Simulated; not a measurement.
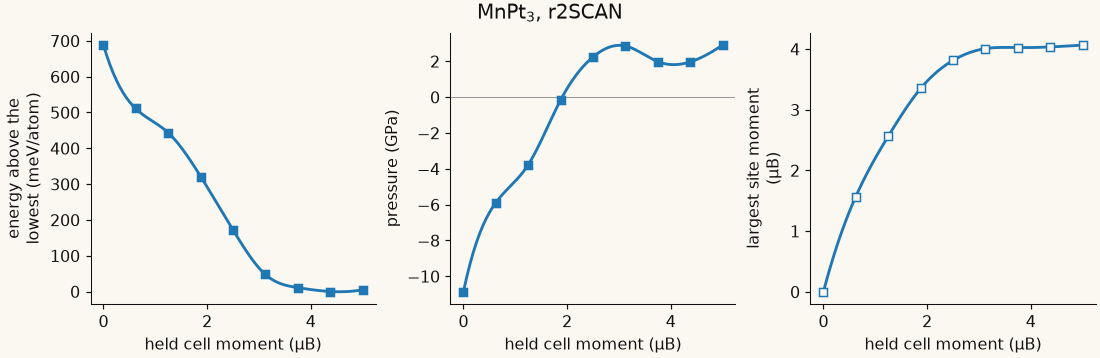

The plot gives the computed energy above the lowest, pressure and largest site moment against held cell moment for MnPt₃, space group Pm-3m (No. 221).

Cell as given: a = 3.897 Å, b = 3.897 Å, c = 3.897 Å, α = 90.00°, β = 90.00°, γ = 90.00°; 4 atoms.

Method: fixed-spin-moment curve at fixed atoms: the total collinear moment of the cell is held, energies count from the lowest point of the curve, pressure is positive in compression; plane-wave DFT of a periodic cell. Level: r2SCAN, collinear spin.

```json
{"setting": "cell charge", "value": "0 e"}
{"setting": "exact exchange fraction", "value": "0"}
{"setting": "potentials", "value": "PAW default"}
{"setting": "wave cutoff", "value": "500 eV"}
{"setting": "k mesh", "value": "12x12x12"}
{"setting": "occupation rule", "value": "Gaussian"}
{"setting": "occupation width", "value": "0.1 eV"}
```

Question: Where is the energy above the lowest lowest, and are there other minima?

Answer: The lowest computed point is at held cell moment 4.38 μB (0 meV/atom), and no other minimum shows.

Question: What does the pressure do across the range?

Answer: It goes from −10.9 GPa at held cell moment 0.00 μB to 2.9 GPa at 5.00 μB, not monotonically, and changes sign near 1.92 μB.

Question: What does the largest site moment do across the range?

Answer: It rises from 0.000 μB at held cell moment 0.00 μB to 4.064 μB at 5.00 μB.

Keep in mind: one run started without moments; not tested for a lower state.

Cost: 9 timed runs behind this (r2SCAN single point; inputs of 4 atoms) took 15 to 50 s of wall time each (median 41 s), on one thread of Intel Xeon 6975P-C (Granite Rapids). Launch command: `dft run input.yaml --threads 1 --pin off --max-ram 2560MiB --backend cpu --events-out ev --progress --plain --runs-dir out`. The hosts were shared, and the program was a development build.
